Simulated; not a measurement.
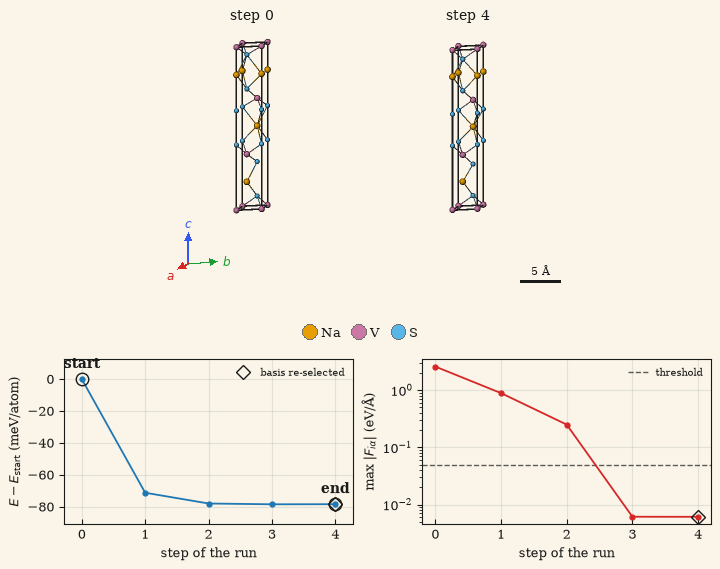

First and last geometry of a relaxation of crystalline NaVS2 (set up in R3m) (coarse preliminary run), with the history of the run. The picture is a ball-and-stick view of the conventional cell (3 times the calculation's cell), seen slightly off an axis. Lengths and directions refer to the drawn axes.

Level of theory: DFT PBEsol, scalar-relativistic, plane waves, PAW. (plane-wave cutoff 420 eV; k-point mesh 6 × 6 × 6; occupations gaussian; smearing width 0.1 eV; collinear spin; cell and atoms relaxed; force threshold 0.05 eV/Å; at most 80 steps)

What do the curves and the structures tell?

Answer. It converged. The energy falls by 78.4 meV per atom in 3 accepted moves (4 points after the start). The largest force component goes from 2.6 to 0.0061 eV/Å. Pressure: 3.58 GPa at the start and 0.02 GPa at the end. The SCF was repeated once at an unchanged geometry on a basis and grid sized afresh for the cell, which shifted the energy by 0.1 meV per atom at most. An S atom moves most relative to the cell: 0.20 Å along −c. By element the largest moves are S 0.20 Å, Na 0.10 Å, V 0.04 Å. The volume changes by −3.5 %, with a = b 3.346 → 3.319 Å (−0.8 %), c 21.020 → 20.607 Å (−2.0 %). Near-neighbour distances that change, for instance: Na–S 3.067 → 2.798 Å, S–V 2.270 → 2.377 Å, Na–Na 3.346 → 3.319 Å, Na–S 2.804 → 2.784 Å. Bond angles that change, for instance: S–Na–S 66.1° → 72.7°, Na–S–Na 66.1° → 72.7°, V–S–V 95.0° → 88.6°. The space group stays R3m (No. 160). The program noted that the starting moments weren't kept.

```csv
step,"E − E(0), meV/atom","largest force component, eV/Å","pressure, GPa","volume, Å³/atom",note
0,0.00,2.5826,3.58,16.984,
1,-71.22,0.8880,1.00,16.171,
2,-77.97,0.2498,0.13,16.363,
3,-78.46,0.0061,0.02,16.384,
4,-78.40,0.0061,0.02,16.384,"same geometry, new basis"
```

Timing: a run of the PBEsol cell relaxation behind this (4 atoms in its input) took 82 s (wall time) on one thread of Arm Neoverse V1, with a peak memory of 0.45 GiB. The command was `dft run input.yaml --threads 1 --pin off --max-ram 2560MiB --backend cpu --events-out ev --progress --plain --runs-dir out`. The host was shared, and the program was a development build.
